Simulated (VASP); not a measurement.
Input of the run:

POSCAR:
```
C
1.0
    2.5221000000      0.0000000000      0.0000000000
   -1.2610500000      2.1842026709      0.0000000000
    0.0000000000      0.0000000000      8.2371000000
C
8
Direct
    0.6666666667      0.3333333333      0.8437500000
    0.3333333333      0.6666666667      0.3437500000
    0.6666666667      0.3333333333      0.6562500000
    0.3333333333      0.6666666667      0.1562500000
    0.0000000000      0.0000000000      0.9062500000
    0.0000000000      0.0000000000      0.4062500000
    0.0000000000      0.0000000000      0.5937500000
    0.0000000000      0.0000000000      0.0937500000
```

INCAR.step1:
```
PREC = Accurate
ENCUT = 520
EDIFF = 1E-5
ISMEAR = 0
SIGMA = 0.02
LREAL = F
LASPH = T
NELM = 80
ALGO = Normal
ISIF = 2
LWAVE = T
LCHARG = F
NBANDS = 26
GGA = PE
KPAR = 4
```

INCAR.step2:
```
PREC = Accurate
ENCUT = 520
EDIFF = 1E-7
ISMEAR = 0
SIGMA = 0.02
LREAL = F
LASPH = T
NELM = 80
ALGO = Normal
ISIF = 2
LWAVE = F
LCHARG = F
GGA = PE
LHFCALC = T
AEXX = 0.25
PRECFOCK = Fast
NBANDS = 26
ISTART = 1
HFRCUT = -1
KPAR = 4
```

KPOINTS:
```
regular mesh
0
Gamma
  8 8 2
```

KPOINTS_OPT:
```
path GMKGALHA,LM,KH
12
line-mode
reciprocal
 0.0000000000  0.0000000000  0.0000000000  G
 0.5000000000  0.0000000000  0.0000000000  M

 0.5000000000  0.0000000000  0.0000000000  M
 0.3333333333  0.3333333333  0.0000000000  K

 0.3333333333  0.3333333333  0.0000000000  K
 0.0000000000  0.0000000000  0.0000000000  G

 0.0000000000  0.0000000000  0.0000000000  G
 0.0000000000  0.0000000000  0.5000000000  A

 0.0000000000  0.0000000000  0.5000000000  A
 0.5000000000  0.0000000000  0.5000000000  L

 0.5000000000  0.0000000000  0.5000000000  L
 0.3333333333  0.3333333333  0.5000000000  H

 0.3333333333  0.3333333333  0.5000000000  H
 0.0000000000  0.0000000000  0.5000000000  A

 0.5000000000  0.0000000000  0.5000000000  L
 0.5000000000  0.0000000000  0.0000000000  M

 0.3333333333  0.3333333333  0.0000000000  K
 0.3333333333  0.3333333333  0.5000000000  H
```

System: C, space group P6_3/mmc, 8 atoms in the cell.

Method: PBE0, VASP PAW PBE potentials, release 64 (C), no spin polarisation, no spin-orbit coupling, 8×8×2 k mesh, 520 eV cutoff, Gaussian smearing of 0.02 eV (VASP).

Predict the main features of the band structure. The path is Γ–M–K–Γ–A–L–H–A|L–M|K–H.

An insulator. The gap along this path is 6.33 eV and indirect, from the valence-band top at Γ to the conduction-band bottom between Γ and M; the smallest direct gap is 7.28 eV, at Γ. At M the lowest conduction band lies only 0.04 eV higher. Two bands meet at the valence-band top at Γ: it is doubly degenerate (spin aside). The top valence band spans 5.6 eV and the lowest conduction band 2.7 eV. The direct gaps are 12.72 eV at K, 10.76 eV at L and 7.28 eV at Γ.

The PAW data sets were made with another functional. The cell is at −7 GPa in this functional. This is a hexagonal form of diamond, not graphite.

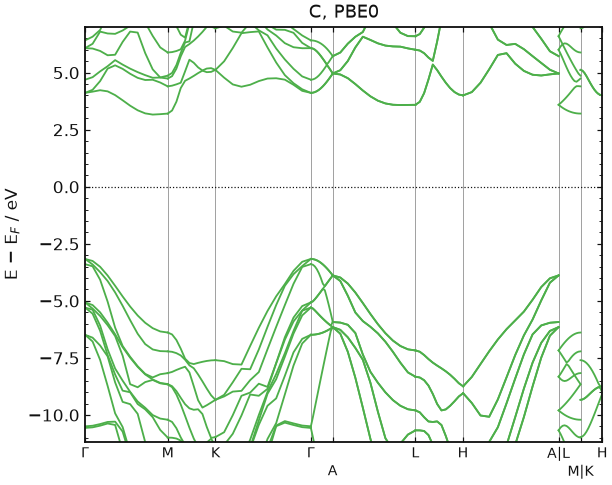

Band structure. Energies are counted from the Fermi level, put mid-gap where there is a gap.

Time and hardware: the PBE0 band structure behind this (8 atoms in its input) took 24 min on 4 MPI ranks of Intel Xeon 6975P-C (Granite Rapids). Launch command: `mpirun -np 4 vasp_std > vasp.out`. The host was shared with other jobs.
